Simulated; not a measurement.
# Calculations on GaN

**1. Relaxation**

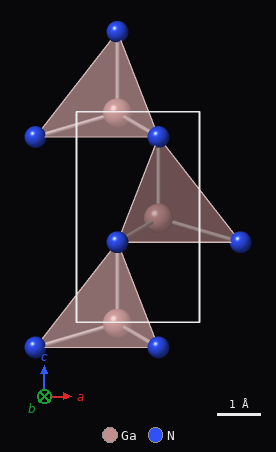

This is the input geometry for a relaxation of solid GaN (set up in P6_3mc). The picture is a polyhedral view of the cell of the calculation, seen along the b axis.

Case: biaxial strain in the a-b plane of +6.0 %; c and atoms relaxed.

Computed with DFT r2SCAN, scalar-relativistic, plane waves, PAW.

The input:
```yaml
crystal:
  lattice:
    - [3.3740827218, 0.0, 0.0]
    - [-1.6870413609, 2.9220413515, 0.0]
    - [0.0, 0.0, 4.9969739428]
  atoms:
    - { symbol: Ga, position: [0.6666666667, 0.3333333333, 0.4947587885] }
    - { symbol: Ga, position: [0.3333333333, 0.6666666667, 0.9947587885] }
    - { symbol: "N", position: [0.6666666667, 0.3333333333, 0.8802412115] }
    - { symbol: "N", position: [0.3333333333, 0.6666666667, 0.3802412115] }
basis:
  ecutwfc: 500
kpoints:
  mp_grid: { grid: [12, 12, 6] }
hamiltonian:
  xc: r2scan
scf:
  occupations: { method: gaussian, width: 0.02 }
output:
  forces: true
  stress: true
  eigenvalues: true
relax:
  adjacent_minimum: "off"
  f_tol: 0.008
  max_steps: 40
  cell: { stress_tol: 0.015, fix: [a, b, gamma] }
```

Launched with:
```bash
dft run input.yaml --threads 1 --pin off --max-ram 2560MiB --backend cpu --events-out ev --progress --plain --runs-dir out
```

### What does the optimiser find from here?

The energy falls by 3.0 meV per atom in 3 accepted moves (4 points after the start). Largest force component: 0.33 eV/Å at the start, 0.00054 eV/Å at the end. Pressure: −12.31 GPa at the start and −14.04 GPa at the end. The SCF was repeated once at an unchanged geometry on a basis and grid sized afresh for the cell, which shifted the energy by 0.1 meV per atom at most. The largest moves relative to the cell, 0.009 Å, are those of Ga1, Ga2, N3 and N4. N4 goes along +c. By element the largest moves are N 0.009 Å, Ga 0.009 Å. Cell: a = b unchanged at 3.374 Å, c 4.997 → 5.038 Å (+0.8 %). Volume +0.8 %. Among the contacts that change: Ga1–N3 1.926 → 1.961 Å. The space group stays P6_3mc (No. 186). The run took 70 s on 1 thread of AMD EPYC 7R43 64-Core Processor (Zen 3) (shared host), peak memory 0.58 GiB.

**2. Relaxation**

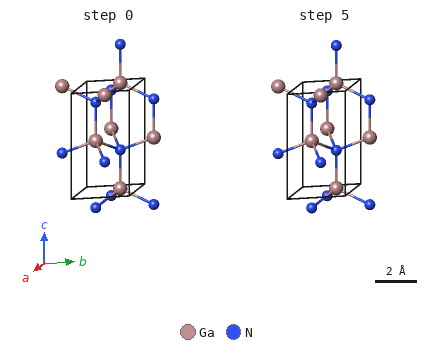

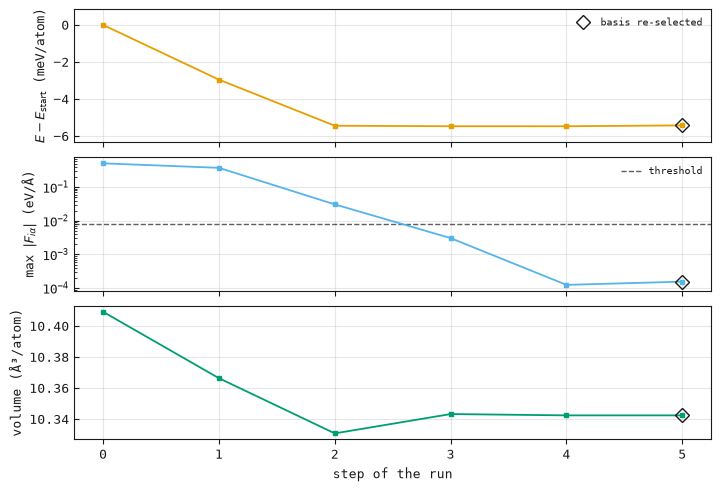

First and last geometry of a relaxation of crystalline GaN (set up in P6_3mc), with the history of the run. A ball-and-stick model of the cell of the calculation, seen slightly off an axis.

Case: biaxial strain in the a-b plane of -6.0 %; c and atoms relaxed.

Method: DFT r2SCAN, scalar-relativistic, plane waves, PAW.

Input file:
```yaml
crystal:
  lattice:
    - [2.9921110929, 0.0, 0.0]
    - [-1.4960555464, 2.5912442174, 0.0]
    - [0.0, 0.0, 5.3701919137]
  atoms:
    - { symbol: Ga, position: [0.6666666667, 0.3333333333, 0.50448064] }
    - { symbol: Ga, position: [0.3333333333, 0.6666666667, 1.00448064] }
    - { symbol: "N", position: [0.6666666667, 0.3333333333, 0.87051936] }
    - { symbol: "N", position: [0.3333333333, 0.6666666667, 0.37051936] }
basis:
  ecutwfc: 500
kpoints:
  mp_grid: { grid: [12, 12, 6] }
hamiltonian:
  xc: r2scan
scf:
  occupations: { method: gaussian, width: 0.02 }
output:
  forces: true
  stress: true
  eigenvalues: true
relax:
  adjacent_minimum: "off"
  f_tol: 0.008
  max_steps: 40
  cell: { stress_tol: 0.015, fix: [a, b, gamma] }
```

Launched with:
```bash
dft run input.yaml --threads 1 --pin off --max-ram 2560MiB --backend cpu --events-out ev --progress --plain --runs-dir out
```

Q: Did the run converge, and what did it change?

A: It converged. Over 4 accepted moves (5 points after the start) the energy falls by 5.4 meV per atom. The largest force component goes from 0.51 to 0.00015 eV/Å. Pressure: 21.61 GPa at the start and 22.16 GPa at the end. The SCF was repeated once at an unchanged geometry on a basis and grid sized afresh for the cell, which shifted the energy by less than 0.05 meV per atom at most. The largest moves relative to the cell, 0.016 Å, are those of Ga1, Ga2, N3 and N4. Ga1 goes along +c. By element the largest moves are Ga 0.016 Å, N 0.016 Å. The volume changes by −0.6 %, with a = b unchanged at 2.992 Å, c 5.370 → 5.336 Å (−0.6 %). Among the contacts that change: Ga1–N3 1.966 → 1.921 Å, Ga1–N4 1.871 → 1.882 Å. The space group stays P6_3mc (No. 186). Cost: 56 s on 1 thread of AMD EPYC 7R43 64-Core Processor (Zen 3), with other jobs on the host, peak memory 0.55 GiB.

**3. A change**

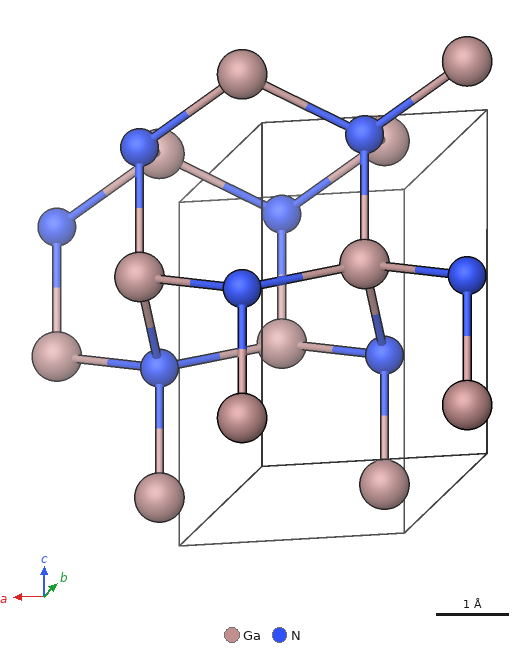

This is crystalline GaN (set up in P6_3mc). The picture is a ball-and-stick view of the cell of the calculation, repeated 2 × 2 × 1 with one cell outlined, seen from a free direction.

These are results of an electronic-structure code, DFT r2SCAN, scalar-relativistic, plane waves, PAW, not measurements. (plane-wave cutoff 500 eV; k-point mesh 12 × 12 × 6; occupations gaussian; smearing width 0.02 eV; no spin polarisation)

Change: Biaxial strain in the a–b plane, −4.0 %, is applied. The c axis and the atoms are relaxed.

What does the calculation give for the changed structure?

Energy change: +55.6 meV per atom. Pressure: 0.0 GPa before, 13.8 GPa after. The principal stresses (compression positive) are 0.0 GPa along c and 20.8 GPa across it. The drawn cell changes as follows: a = b 3.183 → 3.056 Å (−4.0 %), c 5.184 → 5.284 Å (+1.9 %); the volume changes by −6.1 %. The largest moves relative to the cell, 0.028 Å, are those of Ga and N atoms. By element the largest moves are N 0.028 Å, Ga 0.028 Å. Near-neighbour distances before and after: Ga–N 1.947 → 1.901 to 1.934 Å. The space group stays P6_3mc (No. 186).

The changed structure in the same view:

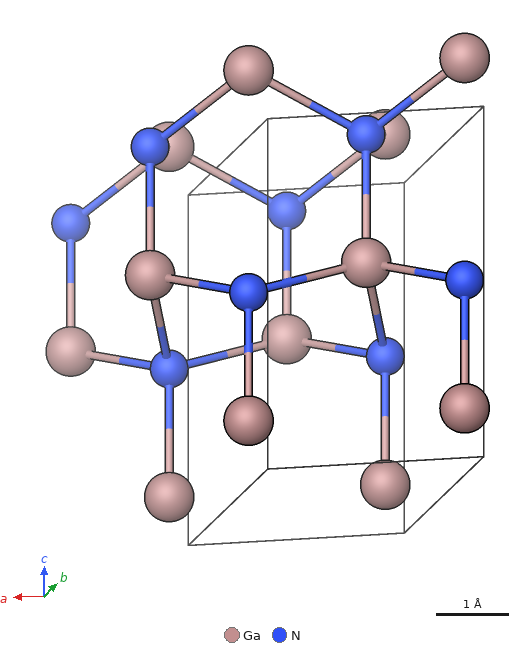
